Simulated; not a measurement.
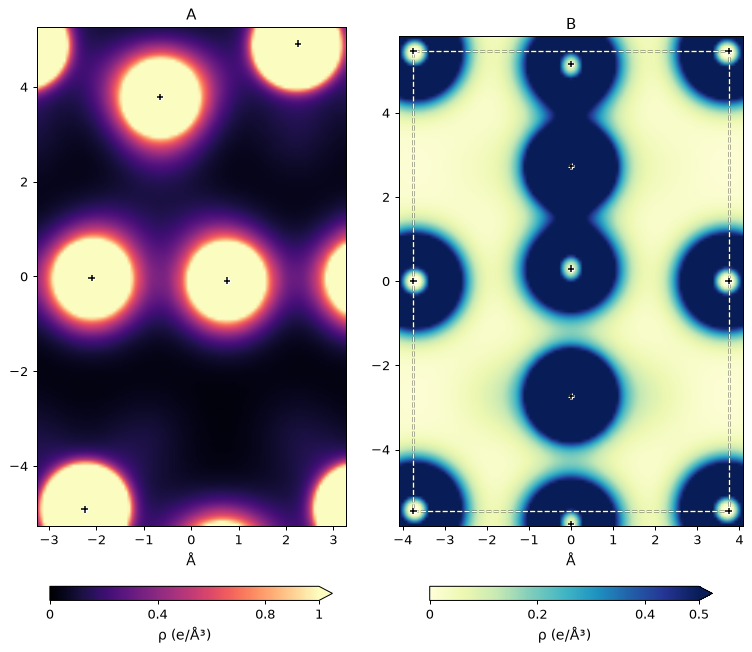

The valence electron density of 2 systems, each on a plane through atoms (crosses mark nuclei in the plane).

All numbers below come from DFT LDA, scalar-relativistic, plane waves, PAW.

System 1: CsAuBr3, the (010) plane of the conventional cell. Space group I4/mmm.

System 2: HfTe3, the (010) plane of the conventional cell. Space group P2₁/m; a cell that goes back to a database of computed crystals (as listed there, or changed since), not necessarily the ambient phase.

```xyz
8
Lattice="5.8147 0.0000 0.0203 0.0000 3.7973 0.0000 -1.3524 0.0000 9.8228" Properties=species:S:1:pos:R:3 pbc="T T T"
Hf    1.4481    2.8480    1.6680
Hf    3.0143    0.9493    8.1752
Te    1.5797    2.8480    6.5463
Te    2.8826    0.9493    3.2968
Te    4.3660    2.8480    0.5510
Te    0.0964    0.9493    9.2921
Te    4.4323    2.8480    6.5060
Te    0.0300    0.9493    3.3371
```

**Match each panel to its system.**

Panel A is system 2, HfTe3: the plane holds Hf and Te. Te–Te (2.85 Å): the density is about 0.36 e/Å³ at the midpoint. Panel B is system 1, CsAuBr3: the plane holds Cs, Au and Br. Au–Br (2.43 Å): ρ at the midpoint is about 0.62 e/Å³.

Wall times: LDA cell relaxation (8 atoms), 2.5 min; LDA single point (10 atoms), 2.6 min. They ran on 4 threads of Intel Xeon at 2.5 GHz (Skylake/Cascade Lake). Launch command: `dft run input.yaml --threads 4 --pin off --max-ram 10240MiB --backend cpu --events-out ev --progress --plain --runs-dir out`. This isn't a like-for-like benchmark. The hosts were shared, and the program was a development build.
